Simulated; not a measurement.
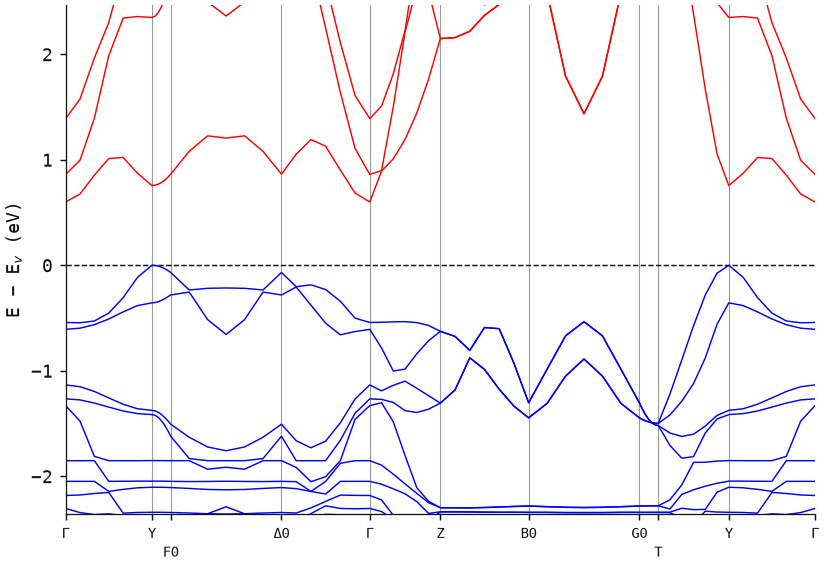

Band structure. Energies are counted from the top of the valence band. The path runs straight from each named point to the next. The path has few k points, so lines between them are rough.

The material is Na₂CuP, space group Cmcm, 8 atoms in the cell, a database entry, rescaled.

DFT with PBE, PAW plane waves, no spin polarisation, 6×6×7 k mesh, 420 eV cutoff, Fermi-Dirac smearing of 0.1 eV.

Read off the fundamental gap and say whether it is direct.

A semiconductor. The gap along this path is 0.60 eV and indirect, from the valence-band top at Y to the conduction-band bottom at Γ; the smallest direct gap is 0.76 eV, at Y.

What are the direct gaps at F0, Z and Γ?

The direct gaps are 0.93 eV at F0, 2.77 eV at Z and 1.14 eV at Γ.

How many bands meet at the valence-band top?

The top valence level at Y is a single band, not degenerate (spin aside).

Cost: the run behind this (8 atoms in its input) took 68 s of wall time on one thread (processor not recorded). The program was a development build.
